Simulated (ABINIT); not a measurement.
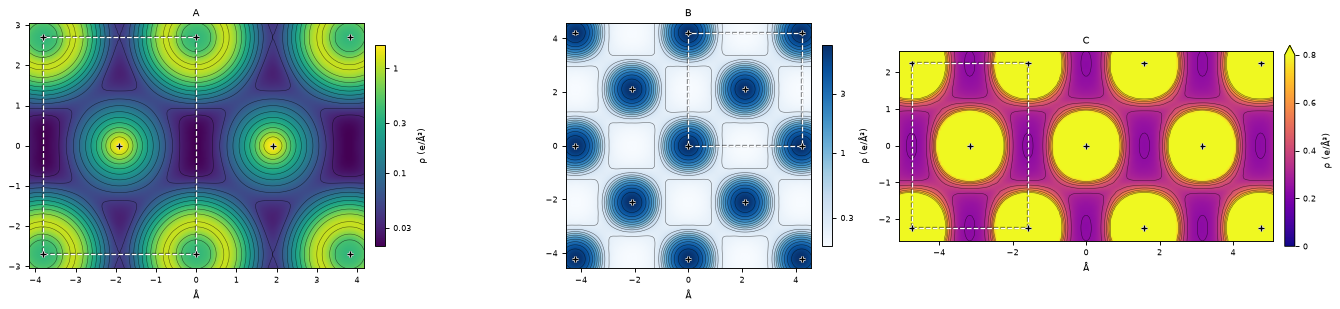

The valence charge density (pseudo) of 3 systems, each on a plane through atoms (crosses mark nuclei in the plane).

All numbers below come from ABINIT 10.8.3, Kohn-Sham DFT of a periodic cell, PBE, JTH PAW PBE v2.0.

System 1: Mo, the (11̄0) plane of the conventional cell. Space group Im-3m; a cell that goes back to a database of computed crystals (as listed there, or changed since), not necessarily the ambient phase; computed pressure about −4 GPa in this cell.

```xyz
2
Lattice="3.1676 0.0000 0.0000 0.0000 3.1676 0.0000 0.0000 0.0000 3.1676" Properties=species:S:1:pos:R:3 pbc="T T T"
Mo    0.0000    0.0000    0.0000
Mo    1.5838    1.5838    1.5838
```

System 2: Ta, the (100) plane of the conventional cell. Space group Fm-3m.

```
Ta
1.0
     4.22000    0.00000    0.00000
     0.00000    4.22000    0.00000
     0.00000    0.00000    4.22000
Ta
4
Direct
  0.00000 0.00000 0.00000
  0.50000 0.50000 0.00000
  0.50000 0.00000 0.50000
  0.00000 0.50000 0.50000
```

System 3: CsH, the (110) plane of the conventional cell. Space group Pm-3m; a cell that goes back to a database of computed crystals (as listed there, or changed since), not necessarily the ambient phase.

```yaml
crystal:
  lattice:
    - [3.81841, 0.00000, 0.00000]
    - [0.00000, 3.81841, 0.00000]
    - [0.00000, 0.00000, 3.81841]
  atoms:
    - { symbol: Cs, position: [0.00000, 0.00000, 0.00000] }
    - { symbol: H, position: [0.50000, 0.50000, 0.50000] }
```

**Which map belongs to which system?**

Panel A is system 3, CsH: the plane holds Cs and H. Cs–H (3.31 Å): ρ is about 0.08 e/Å³ halfway. Panel B is system 2, Ta: the plane holds Ta. Ta–Ta (2.98 Å): ρ at the midpoint is about 0.27 e/Å³. Panel C is system 1, Mo: the plane holds Mo. Mo–Mo (2.74 Å): ρ at the midpoint is about 0.37 e/Å³.

Run times: 3 timed runs behind this (PBE single point) took 2.8 to 12 s of wall time each, on one thread of Arm Neoverse V1. Launch command: `abinit run.abi > log 2>&1`. The hosts were shared with other jobs, which can slow a run.
